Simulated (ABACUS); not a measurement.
# Electronic-structure run of KCl

KCl (2 atoms in the cell), computed with Kohn-Sham DFT of a periodic cell, SOGGA, PseudoDojo NC SR 0.4.1 PBEsol standard, no spin polarisation (ABACUS 3.10.1).

The structure derives from an entry of the Crystallography Open Database. It belongs to a series of runs on one base structure; here: bands on the converged density.

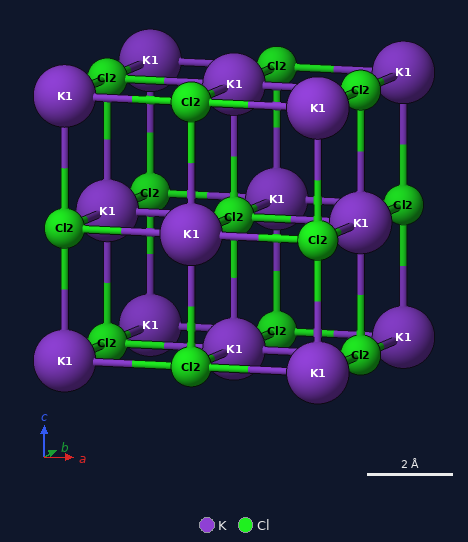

The input geometry (ball-and-stick view of the cell 4 times as large as that of the calculation, set on its symmetry axes, seen slightly off an axis; atoms are numbered from 1 in the order of the input).

## The input
```
INPUT_PARAMETERS
suffix              KCl
calculation         nscf
basis_type          pw
pseudo_dir          ./
symmetry            -1
dft_functional      GGA_X_SOGGA+GGA_C_PBE
ecutwfc             74.0
pseudo_rcut         7
nspin               1
nbands              18
ks_solver           dav
smearing_method     fd
smearing_sigma      0.00367493
scf_thr             1e-08
scf_nmax            100
mixing_type         broyden
mixing_beta         0.7
init_chg            file
pw_diag_thr         1e-07
out_band            1
kpar                4
```

## File STRU
```
ATOMIC_SPECIES
K 39.0983 K.upf
Cl 35.4500 Cl.upf

LATTICE_CONSTANT
1.8897261246

LATTICE_VECTORS
-3.1464700000 0.0000000000 3.1464700000
0.0000000000 3.1464700000 3.1464700000
-3.1464700000 3.1464700000 0.0000000000

ATOMIC_POSITIONS
Direct

K
0.0
1
0.0000000000 0.0000000000 0.0000000000 1 1 1

Cl
0.0
1
0.5000000000 0.5000000000 0.5000000000 1 1 1
```

## File KPT
```
K_POINTS
12
Line
0.00000000 0.00000000 0.00000000 10 // G
0.50000000 0.00000000 0.50000000 10 // X
0.50000000 0.25000000 0.75000000 10 // W
0.37500000 0.37500000 0.75000000 10 // K
0.00000000 0.00000000 0.00000000 10 // G
0.50000000 0.50000000 0.50000000 10 // L
0.62500000 0.25000000 0.62500000 10 // U
0.50000000 0.25000000 0.75000000 10 // W
0.50000000 0.50000000 0.50000000 10 // L
0.37500000 0.37500000 0.75000000 1 // K
0.62500000 0.25000000 0.62500000 10 // U
0.50000000 0.00000000 0.50000000 1 // X
```

Run as:
```bash
OMP_NUM_THREADS=1 mpirun -np 4 abacus > log
```

## Output
```
ABACUS v3.10.1

               Atomic-orbital Based Ab-initio Computation at UStc

 ------------------------------------------------------------------------------------

 READING GENERAL INFORMATION
                           global_out_dir = OUT.KCl/
                           global_in_card = INPUT
                               pseudo_dir = ./
                              orbital_dir =
                                    DSIZE = 4
                                    GSIZE = 1

 READING UNITCELL INFORMATION
                                    ntype = 2
                  lattice constant (Bohr) = 1.88973
              lattice constant (Angstrom) = 1

 READING ATOM TYPE 1
                               atom label = K
                      L=0, number of zeta = 1
                      L=1, number of zeta = 1
                      L=2, number of zeta = 1
             number of atom for this type = 1

 READING ATOM TYPE 2
                               atom label = Cl
                      L=0, number of zeta = 1
                      L=1, number of zeta = 1
                      L=2, number of zeta = 1
             number of atom for this type = 1

                        TOTAL ATOM NUMBER = 2
DIRECT COORDINATES
    atom                   x                   y                   z     mag                  vx                  vy                  vz
taud_K1            0.0000000000        0.0000000000        0.0000000000  0.0000        0.0000000000        0.0000000000        0.0000000000
taud_Cl1            0.5000000000        0.5000000000        0.5000000000  0.0000        0.0000000000        0.0000000000        0.0000000000

                          Volume (Bohr^3) = 420.434
                             Volume (A^3) = 62.3018

 Lattice vectors: (Cartesian coordinate: in unit of a_0)
             -3.14647                  +0            +3.14647
                   +0            +3.14647            +3.14647
             -3.14647            +3.14647                  +0
 Reciprocal vectors: (Cartesian coordinate: in unit of 2 pi/a_0)
            -0.158908           -0.158908           +0.158908
            +0.158908           +0.158908           +0.158908
            -0.158908           +0.158908           -0.158908
 The esolver type has been set to : ksdft_pw

                PAO radial cut off (Bohr) = 7

 Read in pseudopotential file is K.upf
                     pseudopotential type = NC
          exchange-correlation functional = PBESOL
                 nonlocal core correction = 1
                        valence electrons = 9
                                     lmax = 2
                           number of zeta = 3
                     number of projectors = 6
                           L of projector = 0
                           L of projector = 0
                           L of projector = 1
                           L of projector = 1
                           L of projector = 2
                           L of projector = 2
 XC functional updated to : GGA_X_SOGGA+GGA_C_PBE
          exchange-correlation functional = GGA_X_SOGGA+GGA_C_PBE
                PAO radial cut off (Bohr) = 7

 Read in pseudopotential file is Cl.upf
                     pseudopotential type = NC
          exchange-correlation functional = PBESOL
                 nonlocal core correction = 1
                        valence electrons = 7
                                     lmax = 2
                           number of zeta = 2
                     number of projectors = 6
                           L of projector = 0
                           L of projector = 0
                           L of projector = 1
                           L of projector = 1
                           L of projector = 2
                           L of projector = 2
 XC functional updated to : GGA_X_SOGGA+GGA_C_PBE
          exchange-correlation functional = GGA_X_SOGGA+GGA_C_PBE
     initial pseudo atomic orbital number = 9

 SETUP THE ELECTRONS NUMBER
             electron number of element K = 9
       total electron number of element K = 9
            electron number of element Cl = 7
      total electron number of element Cl = 7
            AUTOSET number of electrons:  = 16
                           occupied bands = 8
                                   NBANDS = 18
                                   NLOCAL = 18

%%%%%%%%%%%%%%%%%%%%%%%%%%%%%%%%%%%%%%%%%%%%%%%%%%%%%%%%%%%%%%%%%%%%%%%%%%%%%%%%%%%%%%%%%%%%%%%%%%%%%%%%%%
 Warning: the number of valence electrons in pseudopotential > 1 for K: [Ar] 4s1
 Pseudopotentials with additional electrons can yield (more) accurate outcomes, but may be less efficient.
 If you're confident that your chosen pseudopotential is appropriate, you can safely ignore this warning.
%%%%%%%%%%%%%%%%%%%%%%%%%%%%%%%%%%%%%%%%%%%%%%%%%%%%%%%%%%%%%%%%%%%%%%%%%%%%%%%%%%%%%%%%%%%%%%%%%%%%%%%%%%

 SETUP THE PLANE WAVE BASIS
 energy cutoff for charge/potential (unit:Ry) = 296
            fft grid for charge/potential = [ 48, 48, 48 ]
                        fft grid division = [ 1, 1, 1 ]
        big fft grid for charge/potential = [ 48, 48, 48 ]
                                     nbxx = 110592
                                     nrxx = 110592

 SETUP PLANE WAVES FOR CHARGE/POTENTIAL
                    number of plane waves = 36085
                         number of sticks = 1429

 PARALLEL PW FOR CHARGE/POTENTIAL
     PROC   COLUMNS(POT)             PW
        1           1429          36085
 --------------- sum -------------------
        1           1429          36085
                            number of |g| = 356
                                  max |g| = 26.7669
                                  min |g| = 0

----------- Double Check Mixing Parameters Begin ------------
mixing_type: broyden
mixing_beta: 0.7
mixing_gg0: 1
mixing_gg0_min: 0.1
mixing_ndim: 8
----------- Double Check Mixing Parameters End ------------

 SETUP K-POINTS
                                    nspin = 1
                                   nkstot = 102
K-POINTS DIRECT COORDINATES
 KPOINTS    DIRECT_X    DIRECT_Y    DIRECT_Z  WEIGHT
       1  0.00000000  0.00000000  0.00000000  1.0000
       2  0.05000000  0.00000000  0.05000000  1.0000
       3  0.10000000  0.00000000  0.10000000  1.0000
       4  0.15000000  0.00000000  0.15000000  1.0000
       5  0.20000000  0.00000000  0.20000000  1.0000
       6  0.25000000  0.00000000  0.25000000  1.0000
       7  0.30000000  0.00000000  0.30000000  1.0000
       8  0.35000000  0.00000000  0.35000000  1.0000
       9  0.40000000  0.00000000  0.40000000  1.0000
      10  0.45000000  0.00000000  0.45000000  1.0000
      11  0.50000000  0.00000000  0.50000000  1.0000
      12  0.50000000  0.02500000  0.52500000  1.0000
      13  0.50000000  0.05000000  0.55000000  1.0000
      14  0.50000000  0.07500000  0.57500000  1.0000
      15  0.50000000  0.10000000  0.60000000  1.0000
      16  0.50000000  0.12500000  0.62500000  1.0000
      17  0.50000000  0.15000000  0.65000000  1.0000
      18  0.50000000  0.17500000  0.67500000  1.0000
      19  0.50000000  0.20000000  0.70000000  1.0000
      20  0.50000000  0.22500000  0.72500000  1.0000
      21  0.50000000  0.25000000  0.75000000  1.0000
      22  0.48750000  0.26250000  0.75000000  1.0000
      23  0.47500000  0.27500000  0.75000000  1.0000
      24  0.46250000  0.28750000  0.75000000  1.0000
      25  0.45000000  0.30000000  0.75000000  1.0000
      26  0.43750000  0.31250000  0.75000000  1.0000
      27  0.42500000  0.32500000  0.75000000  1.0000
      28  0.41250000  0.33750000  0.75000000  1.0000
      29  0.40000000  0.35000000  0.75000000  1.0000
      30  0.38750000  0.36250000  0.75000000  1.0000
[... 72 further k points ...]

           k-point number in this process = 26
       minimum distributed K point number = 25

[... K-POINTS CARTESIAN COORDINATES: 26 rows ...]

[... K-POINTS DIRECT COORDINATES: 26 rows ...]

 SETUP PLANE WAVES FOR WAVE FUNCTIONS
     energy cutoff for wavefunc (unit:Ry) = 74
              fft grid for wave functions = [ 48, 48, 48 ]
                    number of plane waves = 5577
                         number of sticks = 421

 PARALLEL PW FOR WAVE FUNCTIONS
     PROC   COLUMNS(POT)             PW
        1            421           5577
 --------------- sum -------------------
        1            421           5577

 SETUP NONLOCAL PSEUDOPOTENTIALS IN PLANE WAVE BASIS
 K non-local projectors:
 projector 1 L=0
 projector 2 L=0
 projector 3 L=1
 projector 4 L=1
 projector 5 L=2
 projector 6 L=2
 Cl non-local projectors:
 projector 1 L=0
 projector 2 L=0
 projector 3 L=1
 projector 4 L=1
 projector 5 L=2
 projector 6 L=2
      TOTAL NUMBER OF NONLOCAL PROJECTORS = 36

 Init Non-Local PseudoPotential table :
 Init Non-Local-Pseudopotential done.

                                     npwx = 4573

 Make real space PAO into reciprocal space.
       max mesh points in Pseudopotential = 701
     dq(describe PAO in reciprocal space) = 0.01
                                    max q = 1037

 number of pseudo atomic orbitals for K is 3
WARNING: norm of atomic wavefunction # 2 of atomic type K is 0.999999, renormalized
WARNING: norm of atomic wavefunction # 3 of atomic type K is 0.923301, renormalized

 number of pseudo atomic orbitals for Cl is 2
WARNING: norm of atomic wavefunction # 2 of atomic type Cl is 0.999908, renormalized

 -------------------------------------------
 NONSELF-CONSISTENT
 -------------------------------------------
                                 init_chg = file
 try to read charge from file
 Read in the charge density: OUT.KCl//KCl-CHARGE-DENSITY.restart

 PW ALGORITHM --------------- ION=   1  ELEC=   1--------------------------------

 k(1/102) Iter steps (avg)=23 threshold=1e-07
 k(2/102) Iter steps (avg)=25 threshold=1e-07
 k(3/102) Iter steps (avg)=19 threshold=1e-07
 k(4/102) Iter steps (avg)=18 threshold=1e-07
 k(5/102) Iter steps (avg)=17 threshold=1e-07
 k(6/102) Iter steps (avg)=18 threshold=1e-07
 k(7/102) Iter steps (avg)=20 threshold=1e-07
 k(8/102) Iter steps (avg)=25 threshold=1e-07
 k(9/102) Iter steps (avg)=28 threshold=1e-07
 k(10/102) Iter steps (avg)=26 threshold=1e-07
 k(11/102) Iter steps (avg)=27 threshold=1e-07
 k(12/102) Iter steps (avg)=24 threshold=1e-07
 k(13/102) Iter steps (avg)=23 threshold=1e-07
 k(14/102) Iter steps (avg)=25 threshold=1e-07
 k(15/102) Iter steps (avg)=23 threshold=1e-07
 k(16/102) Iter steps (avg)=23 threshold=1e-07
 k(17/102) Iter steps (avg)=26 threshold=1e-07
 k(18/102) Iter steps (avg)=25 threshold=1e-07
 k(19/102) Iter steps (avg)=25 threshold=1e-07
 k(20/102) Iter steps (avg)=24 threshold=1e-07
 k(21/102) Iter steps (avg)=24 threshold=1e-07
 k(22/102) Iter steps (avg)=24 threshold=1e-07
 k(23/102) Iter steps (avg)=24 threshold=1e-07
 k(24/102) Iter steps (avg)=25 threshold=1e-07
 k(25/102) Iter steps (avg)=24 threshold=1e-07
 k(26/102) Iter steps (avg)=21 threshold=1e-07
[... levels at 26 k points of this process ...]

 Density error is 0.00000000000
                          Error Threshold = 1.00000000000e-07
----------------------------------------------------------
     Energy           Rydberg                 eV
----------------------------------------------------------
 E_KohnSham     -92.8186272028       -1262.8622104963
 E_KS(sigma->0) -92.8186272028       -1262.8622104963
 E_Harris       -92.8186272028       -1262.8622104963
 E_band         -9.5252663544        -129.5978973871
 E_one_elec     -29.5048671748       -401.4343123106
 E_Hartree      19.8036319792        269.4422360119
 E_xc           -21.4505119620       -291.8491877002
 E_Ewald        -61.6668800452       -839.0209464975
 E_entropy(-TS) 0.0000000000         0.0000000000
 E_descf        0.0000000000         0.0000000000
 E_exx          0.0000000000         0.0000000000
 E_Fermi        0.2589935818         3.5237884585
----------------------------------------------------------

 charge density convergence is achieved
 final etot is -1262.8622105 eV
 EFERMI = 3.5237884585 eV

 STATE ENERGY(eV) AND OCCUPATIONS    NSPIN == 1
 1/26 kpoint (Cartesian) = 0.0000 0.0000 0.0000 (4573 pws)
       1       -26.1199      0.0196078
       2       -11.1674      0.0196078
       3       -9.64267      0.0196078
       4       -9.64267      0.0196078
       5       -9.64267      0.0196078
       6       0.917638      0.0196078
       7       0.917638      0.0196078
       8       0.917639      0.0196078
       9        5.96814    1.15096e-23
      10        9.22601    5.80168e-52
      11        9.22601    5.80168e-52
      12        9.22601    5.80168e-52
      13        10.0871    1.92542e-59
      14        10.0871    1.92542e-59
      15        13.6420        0.00000
      16        16.9234        0.00000
      17        16.9234        0.00000
      18        16.9234        0.00000

 2/26 kpoint (Cartesian) = -0.015891 0.0000 0.0000 (4553 pws)
       1       -26.1195      0.0196078
       2       -11.1739      0.0196078
       3       -9.64406      0.0196078
       4       -9.64406      0.0196078
       5       -9.63239      0.0196078
       6       0.864887      0.0196078
       7       0.910178      0.0196078
       8       0.910178      0.0196078
       9        6.05243    2.13247e-24
      10        9.14543    2.90708e-51
      11        9.29167    1.56053e-52
      12        9.29167    1.56053e-52
      13        10.1070    1.29320e-59
      14        10.1582    4.64050e-60
      15        13.7788        0.00000
      16        16.7208        0.00000
      17        16.7208        0.00000
      18        16.9436        0.00000

 3/26 kpoint (Cartesian) = -0.031782 0.0000 0.0000 (4561 pws)
       1       -26.1185      0.0196078
       2       -11.1900      0.0196078
       3       -9.64810      0.0196078
       4       -9.64810      0.0196078
       5       -9.60668      0.0196078
       6       0.727675      0.0196078
       7       0.889164      0.0196078
       8       0.889165      0.0196078
       9        6.28469    2.04909e-26
      10        8.93325    2.02518e-49
      11        9.48554    3.23098e-54
      12        9.48554    3.23098e-54
      13        10.1656    4.00212e-60
      14        10.3630    7.72952e-62
      15        14.1541        0.00000
      16        16.2708        0.00000
      17        16.2708        0.00000
      18        16.8694        0.00000

 4/26 kpoint (Cartesian) = -0.047672 0.0000 0.0000 (4528 pws)
       1       -26.1169      0.0196078
       2       -11.2073      0.0196078
       3       -9.65440      0.0196078
       4       -9.65440      0.0196078
       5       -9.57833      0.0196078
       6       0.553800      0.0196078
       7       0.858240      0.0196078
       8       0.858240      0.0196078
       9        6.61924    2.54478e-29
      10        8.64976    5.87198e-47
      11        9.79855    6.17324e-57
      12        9.79855    6.17324e-57
      13        10.2597    6.09235e-61
      14        10.6714    1.61754e-64
      15        14.6866        0.00000
      16        15.7544        0.00000
      17        15.7544        0.00000
      18        15.7833        0.00000

 5/26 kpoint (Cartesian) = -0.063563 0.0000 0.0000 (4552 pws)
       1       -26.1149      0.0196078
       2       -11.2168      0.0196078
       3       -9.66238      0.0196078
       4       -9.66238      0.0196078
       5       -9.56203      0.0196078
       6       0.391001      0.0196078
       7       0.822211      0.0196078
       8       0.822211      0.0196078
       9        7.01294    9.68333e-33
      10        8.34734    2.48635e-44
      11        10.2159    1.46339e-60
      12        10.2159    1.46339e-60
      13        10.3836    5.11645e-62
      14        11.0237    1.40953e-67
      15        14.7489        0.00000
      16        15.2532        0.00000
      17        15.2532        0.00000
      18        15.2744        0.00000

 6/26 kpoint (Cartesian) = -0.079454 0.0000 0.0000 (4552 pws)
       1       -26.1127      0.0196078
       2       -11.2120      0.0196078
       3       -9.67126      0.0196078
       4       -9.67126      0.0196078
       5       -9.56884      0.0196078
       6       0.271374      0.0196078
       7       0.785824      0.0196078
       8       0.785824      0.0196078
       9        7.43761    1.98333e-36
      10        8.06014    7.76612e-42
      11        10.5286    2.81508e-63
      12        10.7161    6.61778e-65
      13        10.7161    6.61778e-65
      14        11.3243    3.44987e-70
      15        13.8099        0.00000
      16        14.8104        0.00000
      17        14.8104        0.00000
      18        15.7942        0.00000

[... levels at 20 further k points ...]

 --------------------------------------------
 !FINAL_ETOT_IS -1262.862210496325 eV
 --------------------------------------------

 Output bands in file: OUT.KCl/BANDS_1.dat
```

## Standard output
```
ABACUS v3.10.1

               Atomic-orbital Based Ab-initio Computation at UStc

 dft_functional readin is: GGA_X_SOGGA+GGA_C_PBE
 dft_functional in pseudopot file is: PBESOL
 Please make sure this is what you need
 dft_functional readin is: GGA_X_SOGGA+GGA_C_PBE
 dft_functional in pseudopot file is: PBESOL
 Please make sure this is what you need

%%%%%%%%%%%%%%%%%%%%%%%%%%%%%%%%%%%%%%%%%%%%%%%%%%%%%%%%%%%%%%%%%%%%%%%%%%%%%%%%%%%%%%%%%%%%%%%%%%%%%%%%%
 Warning: the number of valence electrons in pseudopotential > 1 for K: [Ar] 4s1
 Pseudopotentials with additional electrons can yield (more) accurate outcomes, but may be less efficient.
 If you're confident that your chosen pseudopotential is appropriate, you can safely ignore this warning.
%%%%%%%%%%%%%%%%%%%%%%%%%%%%%%%%%%%%%%%%%%%%%%%%%%%%%%%%%%%%%%%%%%%%%%%%%%%%%%%%%%%%%%%%%%%%%%%%%%%%%%%%%

 UNIFORM GRID DIM        : 48 * 48 * 48
 UNIFORM GRID DIM(BIG)   : 48 * 48 * 48
func,idGGA_X_SOGGA 150
func,idGGA_C_PBE 130
 ---------------------------------------------------------
 ---------------------------------------------------------
 SPIN    KPOINTS         PROCESSORS  THREADS
 1       102             4           4
 ---------------------------------------------------------
 Use plane wave basis
 ---------------------------------------------------------
 ELEMENT NATOM       XC
 K       1
 Cl      1
 ---------------------------------------------------------
 Initial plane wave basis and FFT box
 ---------------------------------------------------------
 -------------------------------------------
 NONSELF-CONSISTENT :
 -------------------------------------------
 START CHARGE      : file
 ITER       ETOT/eV          EDIFF/eV         DRHO     TIME/s
 DA1     -1.26286221e+03   0.00000000e+00   0.0000e+00  30.92
```

## Results in brief

```json
{"quantity": "outcome", "value": "converged"}
{"quantity": "space group (tolerance 0.01 Å)", "value": "Fm-3m (225)"}
{"quantity": "electrons treated", "value": "16"}
{"quantity": "Fermi energy of the self-consistent step", "value": "3.510 eV"}
{"quantity": "gap on the band path", "value": "5.05 eV"}
{"quantity": "hardware", "value": "4 threads of AMD EPYC 7571, 12 GiB of memory available, shared host"}
{"quantity": "wall time", "value": "32 s (CPU time 2.1 min)"}
{"quantity": "peak memory", "value": "0.48 GiB"}
```
